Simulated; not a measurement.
# Run report: Ba$_{3}$Ti$_{3}$ClO$_{9}$, molecular dynamics (part 1 of 3)

System: Ba$_{3}$Ti$_{3}$ClO$_{9}$ (slab, 32 atoms in the cell).
Method: DFT PBE-D3(BJ), scalar-relativistic, plane waves, PAW, PAW set soft_1, no spin polarisation.

The structure derives from an entry of the Crystallography Open Database. The input holds or restrains some coordinates. It belongs to a series of runs on one base structure; here: dynamics from the start. Figures and captions count atoms from 1; the log counts them from 0 in places.

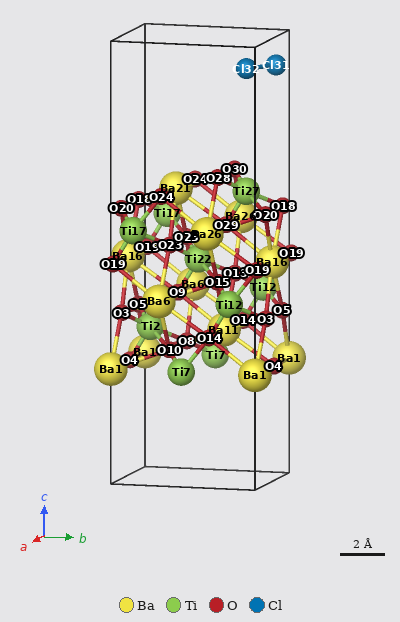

**Figure 1.** The starting structure (ball-and-stick view of the cell of the calculation, with the vacuum cut short, seen slightly off an axis; atoms are numbered from 1 in the order of the input). An atom can appear more than once, as a periodic image.

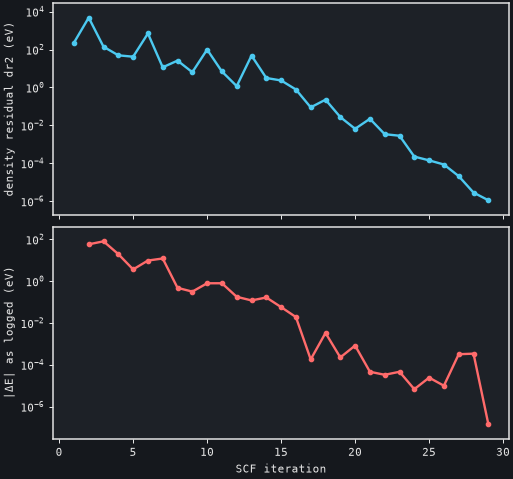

**Figure 2.** Convergence of the self-consistent field: density residual dr2 and size of the energy change against the SCF iteration. The residual falls unevenly and jumps up by a factor of two or more 7 times on the way down.

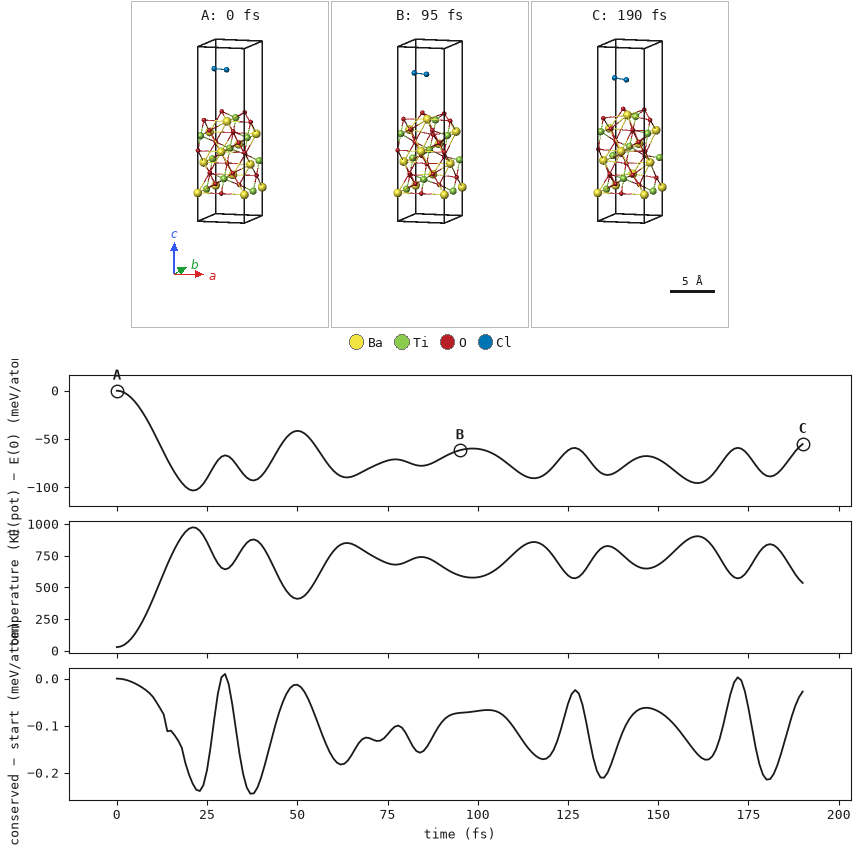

**Figure 3.** Frames of the molecular dynamics (ball-and-stick, simulation cell, with the vacuum cut short, seen slightly off an axis) above the curves, on which the letters mark them. The trajectory kept here has 191 frames over 190 fs. The temperature starts at 29 K, ranges from 29 to 974 K and averages 719 K over the second half. The potential energy ends 55.3 meV/atom below its first value. The conserved quantity stays within 0.25 meV/atom. With the common drift removed, the root-mean-square displacement is 0.39 Å, and Cl32 has moved furthest (1.17 Å).

These pictures come from the run below.

Input file:
```yaml
crystal:
  lattice:
    - [5.654034, 0.0, 0.0]
    - [0.0, 6.953776, 0.0]
    - [0.0, 0.0, 22.964091]
  atoms:
    - { symbol: Ba, position: [0.0, 0.0, 0.0435462] }
    - { symbol: Ti, position: [0.5, 0.1546667, 0.1146215] }
    - { symbol: O, position: [0.74605, 0.0142333, 0.1495977] }
    - { symbol: O, position: [0.5, 0.0142333, 0.0446692] }
    - { symbol: O, position: [0.25395, 0.0142333, 0.1495977] }
    - { symbol: Ba, position: [0.0, 0.3333333, 0.1856968] }
    - { symbol: Ti, position: [0.0, 0.488, 0.0435462] }
    - { symbol: O, position: [0.24605, 0.3475667, 0.0785224] }
    - { symbol: O, position: [0.5, 0.3475667, 0.1868198] }
    - { symbol: O, position: [0.75395, 0.3475667, 0.0785224] }
    - { symbol: Ba, position: [0.5, 0.6666667, 0.1146215] }
    - { symbol: Ti, position: [1.0, 0.8213333, 0.1856968] }
    - { symbol: O, position: [0.24605, 0.6809, 0.2206729] }
    - { symbol: O, position: [1.0, 0.6809, 0.1157445] }
    - { symbol: O, position: [0.75395, 0.6809, 0.2206729] }
    - { symbol: Ba, position: [0.5, 0.0, 0.2567721] }
    - { symbol: Ti, position: [1.0, 0.1546667, 0.3278474] }
    - { symbol: O, position: [0.24605, 0.0142333, 0.3628235] }
    - { symbol: O, position: [1.0, 0.0142333, 0.2578951] }
    - { symbol: O, position: [0.75395, 0.0142333, 0.3628235] }
    - { symbol: Ba, position: [0.5, 0.3333333, 0.3989226] }
    - { symbol: Ti, position: [0.5, 0.488, 0.2567721] }
    - { symbol: O, position: [0.74605, 0.3475667, 0.2917482] }
    - { symbol: O, position: [1.0, 0.3475667, 0.4000456] }
    - { symbol: O, position: [0.25395, 0.3475667, 0.2917482] }
    - { symbol: Ba, position: [1.0, 0.6666667, 0.3278474] }
    - { symbol: Ti, position: [0.5, 0.8213333, 0.3989226] }
    - { symbol: O, position: [0.74605, 0.6809, 0.4338988] }
    - { symbol: O, position: [0.5, 0.6809, 0.3289703] }
    - { symbol: O, position: [0.25395, 0.6809, 0.4338988] }
    - { symbol: Cl, position: [0.0049412, 0.9108067, 0.6402139] }
    - { symbol: Cl, position: [0.3197634, 0.7796706, 0.6423912] }
basis:
  ecutwfc: 420.0
kpoints:
  mp_grid: { grid: [2, 1, 1] }
hamiltonian:
  xc: pbe
  dispersion: d3bj
  pseudopotentials: { kind: paw, paw: { folder: soft_1 } }
scf:
  occupations: { method: fermi_dirac, width: 0.02 }
  lower_state_search: "off"
md:
  timestep: 1
  n_steps: 190
  ensemble: nve
  initial_velocities: zero
  seed: 443548
  initial_site_velocities:
    - { site: 30, velocity: [0.0, 0.0, -0.005217] }
    - { site: 31, velocity: [0.0, 0.0, -0.005217] }
  constraints: [{ sites: [0, 3, 6, 7, 9] }]
```

Command:
```bash
dft run input.yaml --threads 2 --pin off --max-ram 5120MiB --backend cpu --events-out ev --progress --plain --runs-dir out
```

Log:
```
Warning: md: disabling space-group detection — thermal motion breaks the input geometry's symmetry, so no spatial operation reduces the k-mesh or symmetrises the density; time reversal is kept, so that k and −k are solved as one point where they differ and the mesh holds both, and exact exchange and, on two spinor components, a DFT+U term hold to it where the run has them: on two components no moment then forms, and a state that bears one, which a typed moment (crystal.atoms[].spin; refused beside efield: under a hybrid functional) reaches, can lie lower, under hf by electronvolts; crystal.symmetry.detect: false (a key that needs symmetry detection or time reversal refuses this as the deck is read) with time_reversal: false beside it drops time reversal too
Engine: dft, aarch64-unknown-linux-gnu
Pseudopotentials: kind: paw
Pseudopotential: Ba, paw, valence charge 10, recommended cutoff 420 eV (normal), [file]
Pseudopotential: Ti, paw, valence charge 12, recommended cutoff 420 eV (normal), [file]
Pseudopotential: O, paw, valence charge 6, recommended cutoff 420 eV (normal), [file]
Pseudopotential: Cl, paw, valence charge 7, recommended cutoff 420 eV (normal), [file]
Functional definition: PBE
  parameter kappa = 0.804
  parameter beta = 0.06672455060314922
  exchange = pbe_x(kappa = kappa, mu = beta*pi^2/3)
  correlation = pbe_c(beta = beta)
Crystal: 32 atoms, lattice volume = 902.877 Å³
Basis set: ecut = 420 eV, 17653 PW (Γ), exchange–correlation on 80×96×320 points (8 copies of the dense FFT grid, shifted against one another)
Bands: 159, of which v1, the nominal top of the filled ones, is band 127 counted from 1 (126 counted from 0)
Symmetry: 1 space group operations
k-points: 2
Non-local potential: Ba, projectors of the file, l = 0: 3, l = 1: 2, l = 2: 2, l = 3: 2
Non-local potential: Ti, projectors of the file, l = 0: 3, l = 1: 2, l = 2: 3, l = 3: 1
Non-local potential: O, projectors of the file, l = 0: 2, l = 1: 2, l = 2: 1
Non-local potential: Cl, projectors of the file, l = 0: 2, l = 1: 2, l = 2: 1
PAW form: soft (Blöchl's): semilocal exchange-correlation on the pseudo side does not see the compensation charge
PAW one-centre angular grid: Ba, 194 points (default); XC on 64 Gauss nodes
PAW one-centre angular grid: Ti, 590 points (default); XC on 64 Gauss nodes
PAW one-centre angular grid: O, 110 points (default); XC on 64 Gauss nodes
PAW one-centre angular grid: Cl, 110 points (default); XC on 64 Gauss nodes
Initial wavefunctions: pseudopotential atomic-orbital guess
Functional: x = pbe(κ = 0.804, μ = 0.2195149727645171), c = pbe(β = 0.06672455060314922)
SCF iter   1: F=—  HF=-63159.612738 eV  |F-HF|=—  |Δ(HF+E_count)|=         —  Δρ=1.31e-1  dr2=2.29e2  ethr=3.10e-3  ⟨swp⟩=11.0  Hψ=1608  notcnv=0  defer=13
preconditioner: auto → Resta (q_TF=auto, 2.208 Å⁻¹)  ε∞=3.1  [insulator: Δε(μ)=0.399 eV  Ē_g=10.941 eV  σ=0.020 eV  W_gap=1.00  n_scr=162 (ndim 8)  ℏωp=15.9 eV  f_vac=0.424  D(μ)=0.01/eV (n_scr^D=0)  ε∞_Penn≈3.1  vacuum switching on, ρ_ref=8.7e-3 e/Å³]
SCF iter   2: F=—  HF=-63217.700053 eV  |F-HF|=—  |Δ(HF+E_count)|=    5.81e1  Δρ=2.93e-1  dr2=4.84e3  ethr=3.10e-3  ⟨swp⟩=7.5  Hψ=860  notcnv=0  defer=52  recentre
preconditioner: auto → LDOS  [insulator: Δε(μ)=0.081 eV  Ē_g=10.227 eV  σ=0.020 eV  W_gap=0.76  n_scr=162 (ndim 8)  ℏωp=17.2 eV  f_vac=0.437  D(μ)=13.75/eV (n_scr^D=80)  ε∞_Penn≈3.8  β→1.0]
SCF iter   3: F=—  HF=-63137.018804 eV  |F-HF|=—  |Δ(HF+E_count)|=    8.07e1  Δρ=8.77e-2  dr2=1.41e2  ethr=3.10e-3  ⟨swp⟩=5.5  Hψ=839  notcnv=0  defer=48
SCF iter   4: F=—  HF=-63117.316428 eV  |F-HF|=—  |Δ(HF+E_count)|=    1.97e1  Δρ=3.53e-2  dr2=4.97e1  ethr=3.10e-3  ⟨swp⟩=4.0  Hψ=655  notcnv=0  defer=50
SCF iter   5: F=—  HF=-63113.661218 eV  |F-HF|=—  |Δ(HF+E_count)|=    3.66e0  Δρ=2.52e-2  dr2=4.20e1  ethr=3.10e-3  ⟨swp⟩=3.5  Hψ=553  notcnv=0  defer=49
SCF iter   6: F=—  HF=-63123.374996 eV  |F-HF|=—  |Δ(HF+E_count)|=    9.71e0  Δρ=1.02e-1  dr2=7.04e2  ethr=3.10e-3  ⟨swp⟩=4.0  Hψ=652  notcnv=0  defer=50  recentre
SCF iter   7: F=—  HF=-63111.188877 eV  |F-HF|=—  |Δ(HF+E_count)|=    1.22e1  Δρ=2.45e-2  dr2=1.16e1  ethr=3.10e-3  ⟨swp⟩=4.0  Hψ=646  notcnv=0  defer=41
SCF iter   8: F=—  HF=-63110.707856 eV  |F-HF|=—  |Δ(HF+E_count)|=   4.81e-1  Δρ=3.67e-2  dr2=2.61e1  ethr=3.10e-3  ⟨swp⟩=2.0  Hψ=378  notcnv=0  defer=46
SCF iter   9: F=—  HF=-63110.390717 eV  |F-HF|=—  |Δ(HF+E_count)|=   3.17e-1  Δρ=2.01e-2  dr2=6.39e0  ethr=3.10e-3  ⟨swp⟩=2.0  Hψ=275  notcnv=0  defer=46
SCF iter  10: F=—  HF=-63111.185391 eV  |F-HF|=—  |Δ(HF+E_count)|=   7.95e-1  Δρ=5.21e-2  dr2=1.00e2  ethr=2.52e-3  ⟨swp⟩=2.0  Hψ=450  notcnv=0  defer=43  recentre
SCF iter  11: F=—  HF=-63110.389654 eV  |F-HF|=—  |Δ(HF+E_count)|=   7.96e-1  Δρ=1.95e-2  dr2=6.97e0  ethr=2.52e-3  ⟨swp⟩=2.0  Hψ=431  notcnv=0  defer=41
SCF iter  12: F=—  HF=-63110.211105 eV  |F-HF|=—  |Δ(HF+E_count)|=   1.79e-1  Δρ=8.74e-3  dr2=1.18e0  ethr=2.52e-3  ⟨swp⟩=2.0  Hψ=377  notcnv=0  defer=41
SCF iter  13: F=—  HF=-63110.331044 eV  |F-HF|=—  |Δ(HF+E_count)|=   1.20e-1  Δρ=3.79e-2  dr2=4.80e1  ethr=4.63e-4  ⟨swp⟩=3.0  Hψ=543  notcnv=0  defer=47  recentre
SCF iter  14: F=—  HF=-63110.165437 eV  |F-HF|=—  |Δ(HF+E_count)|=   1.66e-1  Δρ=9.57e-3  dr2=3.16e0  ethr=4.63e-4  ⟨swp⟩=3.0  Hψ=397  notcnv=0  defer=41
SCF iter  15: F=—  HF=-63110.107888 eV  |F-HF|=—  |Δ(HF+E_count)|=   5.75e-2  Δρ=7.58e-3  dr2=2.35e0  ethr=4.63e-4  ⟨swp⟩=3.0  Hψ=303  notcnv=0  defer=41
SCF iter  16: F=—  HF=-63110.088703 eV  |F-HF|=—  |Δ(HF+E_count)|=   1.92e-2  Δρ=5.08e-3  dr2=7.81e-1  ethr=4.63e-4  ⟨swp⟩=2.0  Hψ=284  notcnv=0  defer=41
SCF iter  17: F=—  HF=-63110.088885 eV  |F-HF|=—  |Δ(HF+E_count)|=   1.81e-4  Δρ=3.82e-3  dr2=8.96e-2  ethr=3.07e-4  ⟨swp⟩=1.5  Hψ=367  notcnv=0  defer=41
SCF iter  18: F=—  HF=-63110.085531 eV  |F-HF|=—  |Δ(HF+E_count)|=   3.35e-3  Δρ=2.74e-3  dr2=2.27e-1  ethr=3.53e-5  ⟨swp⟩=1.5  Hψ=278  notcnv=0  defer=41  recentre
SCF iter  19: F=—  HF=-63110.085306 eV  |F-HF|=—  |Δ(HF+E_count)|=   2.25e-4  Δρ=1.85e-3  dr2=2.75e-2  ethr=3.53e-5  ⟨swp⟩=2.0  Hψ=281  notcnv=0  defer=41
SCF iter  20: F=—  HF=-63110.084474 eV  |F-HF|=—  |Δ(HF+E_count)|=   8.32e-4  Δρ=6.37e-4  dr2=6.61e-3  ethr=1.08e-5  ⟨swp⟩=1.0  Hψ=277  notcnv=0  defer=41
SCF iter  21: F=—  HF=-63110.084428 eV  |F-HF|=—  |Δ(HF+E_count)|=   4.64e-5  Δρ=8.40e-4  dr2=2.23e-2  ethr=2.60e-6  ⟨swp⟩=2.0  Hψ=320  notcnv=0  defer=41  recentre
SCF iter  22: F=—  HF=-63110.084395 eV  |F-HF|=—  |Δ(HF+E_count)|=   3.32e-5  Δρ=4.06e-4  dr2=3.44e-3  ethr=2.60e-6  ⟨swp⟩=1.5  Hψ=282  notcnv=0  defer=41
SCF iter  23: F=—  HF=-63110.084348 eV  |F-HF|=—  |Δ(HF+E_count)|=   4.63e-5  Δρ=3.11e-4  dr2=2.85e-3  ethr=1.36e-6  ⟨swp⟩=1.0  Hψ=277  notcnv=0  defer=41
SCF iter  24: F=—  HF=-63110.084355 eV  |F-HF|=—  |Δ(HF+E_count)|=   6.81e-6  Δρ=2.07e-4  dr2=2.26e-4  ethr=1.12e-6  ⟨swp⟩=1.0  Hψ=277  notcnv=0  defer=41
SCF iter  25: F=—  HF=-63110.084331 eV  |F-HF|=—  |Δ(HF+E_count)|=   2.43e-5  Δρ=1.11e-4  dr2=1.43e-4  ethr=8.90e-8  ⟨swp⟩=2.0  Hψ=376  notcnv=0  defer=41
SCF iter  26: F=—  HF=-63110.084341 eV  |F-HF|=—  |Δ(HF+E_count)|=   9.98e-6  Δρ=7.06e-5  dr2=8.65e-5  ethr=5.61e-8  ⟨swp⟩=1.5  Hψ=303  notcnv=0  defer=41
SCF iter  27: F=—  HF=-63110.084021 eV  |F-HF|=—  |Δ(HF+E_count)|=   3.20e-4  Δρ=3.57e-5  dr2=2.11e-5  ethr=3.41e-8  ⟨swp⟩=1.5  Hψ=290  notcnv=0  defer=41
SCF iter  28: F=—  HF=-63110.083680 eV  |F-HF|=—  |Δ(HF+E_count)|=   3.41e-4  Δρ=1.31e-5  dr2=2.87e-6  ethr=8.32e-9  ⟨swp⟩=2.0  Hψ=345  notcnv=0  defer=41
SCF iter  29: F=—  HF=-63110.083680 eV  |F-HF|=—  |Δ(HF+E_count)|=   1.48e-7  Δρ=1.16e-5  dr2=1.13e-6  ethr=1.13e-9  ⟨swp⟩=2.0  Hψ=421  notcnv=0  defer=41
[...]
  greatest PAW one-centre occupation: 0.999 electrons in one spin orbital (limit 2), on the Ti atom at site 16 (counted from 0), in its partial waves of l = 0
md step     0: t =     0.00 fs  T =    28.7 K  F+E_penalty+E_count = -63110.08368013 eV  E_kin = 0.099999 eV  conserved = -63109.98368091 eV  (34 SCF iters)
Initial density: handed on by an earlier stage of this run
Initial wavefunctions: those handed on with the density
preconditioner: auto → LDOS  [metal: Δε(μ)=0.040 eV  Ē_g=10.097 eV  σ=0.020 eV  W_gap=0.46  n_scr=162 (ndim 8)  ℏωp=17.2 eV  f_vac=0.460  D(μ)=39.05/eV (n_scr^D=326)  β→1.0]
md step     1: t =     1.00 fs  T =    33.0 K  F+E_penalty+E_count = -63110.09874451 eV  E_kin = 0.115050 eV  conserved = -63109.98369468 eV  (14 SCF iters)
[... from here on the SCF iterations and repeated set-up lines of each step are left out, up to the last step ...]
md step     2: t =     2.00 fs  T =    45.7 K  F+E_penalty+E_count = -63110.14329045 eV  E_kin = 0.159555 eV  conserved = -63109.98373548 eV  (17 SCF iters)
md step     3: t =     3.00 fs  T =    66.7 K  F+E_penalty+E_count = -63110.21666478 eV  E_kin = 0.232863 eV  conserved = -63109.98380208 eV  (17 SCF iters)
md step     4: t =     4.00 fs  T =    95.7 K  F+E_penalty+E_count = -63110.31780655 eV  E_kin = 0.333915 eV  conserved = -63109.98389202 eV  (18 SCF iters)
md step     5: t =     5.00 fs  T =   132.2 K  F+E_penalty+E_count = -63110.44528339 eV  E_kin = 0.461281 eV  conserved = -63109.98400212 eV  (8 SCF iters)
md step     6: t =     6.00 fs  T =   175.7 K  F+E_penalty+E_count = -63110.59733099 eV  E_kin = 0.613199 eV  conserved = -63109.98413214 eV  (7 SCF iters)
md step     7: t =     7.00 fs  T =   225.7 K  F+E_penalty+E_count = -63110.77188649 eV  E_kin = 0.787605 eV  conserved = -63109.98428157 eV  (8 SCF iters)
md step     8: t =     8.00 fs  T =   281.4 K  F+E_penalty+E_count = -63110.96660497 eV  E_kin = 0.982154 eV  conserved = -63109.98445129 eV  (7 SCF iters)
md step     9: t =     9.00 fs  T =   342.2 K  F+E_penalty+E_count = -63111.17883173 eV  E_kin = 1.194179 eV  conserved = -63109.98465312 eV  (7 SCF iters)
md step    10: t =    10.00 fs  T =   407.0 K  F+E_penalty+E_count = -63111.40547298 eV  E_kin = 1.420557 eV  conserved = -63109.98491631 eV  (16 SCF iters)
md step    11: t =    11.00 fs  T =   474.9 K  F+E_penalty+E_count = -63111.64262107 eV  E_kin = 1.657331 eV  conserved = -63109.98529026 eV  (9 SCF iters)
md step    12: t =    12.00 fs  T =   544.3 K  F+E_penalty+E_count = -63111.88514281 eV  E_kin = 1.899452 eV  conserved = -63109.98569087 eV  (8 SCF iters)
md step    13: t =    13.00 fs  T =   613.5 K  F+E_penalty+E_count = -63112.12740742 eV  E_kin = 2.141292 eV  conserved = -63109.98611583 eV  (11 SCF iters)
md step    14: t =    14.00 fs  T =   680.6 K  F+E_penalty+E_count = -63112.36261743 eV  E_kin = 2.375363 eV  conserved = -63109.98725469 eV  (15 SCF iters)
```

Run time: a run of the PBE-D3(BJ) dynamics calculation behind this (32 atoms in its input) needed 64 min on 2 threads of Arm Neoverse N1, with a peak memory of 2 GiB. The host was shared with other jobs. The program was a development build.
